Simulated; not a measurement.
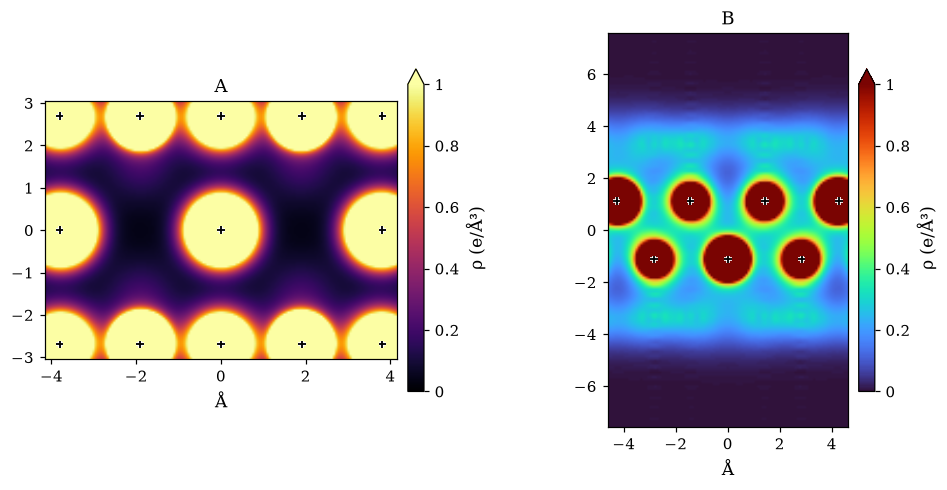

The valence charge density (pseudo) of 2 systems, each on a plane through atoms (crosses mark nuclei in the plane).

All numbers below come from an electronic-structure code, DFT PBEsol, scalar-relativistic, plane waves, PAW.

System 1: TaGe$_{2}$ (slab), the (110) plane of the calculation cell, a cut from vacuum to vacuum. Not relaxed (largest force component 1.6 eV/Å).

System 2: SrVO$_{3}$, the (110) plane of the conventional cell. Space group Pm-3m; spin-polarised.

Q: Which map belongs to which system?

A: Panel A is system 2, SrVO$_{3}$: the plane holds Sr, V and O. V–O (1.91 Å): ρ at the midpoint is about 0.77 e/Å³. Panel B is system 1, TaGe$_{2}$: the plane holds Ta and Ge. Ge–Ge (2.65 Å): the density is about 0.34 e/Å³ at the midpoint.

Timing: of two timed runs behind this (inputs of 5 to 12 atoms), the shorter needed 59 s of wall time and the longer 3 min, on one thread of Arm Neoverse V2 (where recorded). Some hosts were shared with other jobs. The program was a development build.
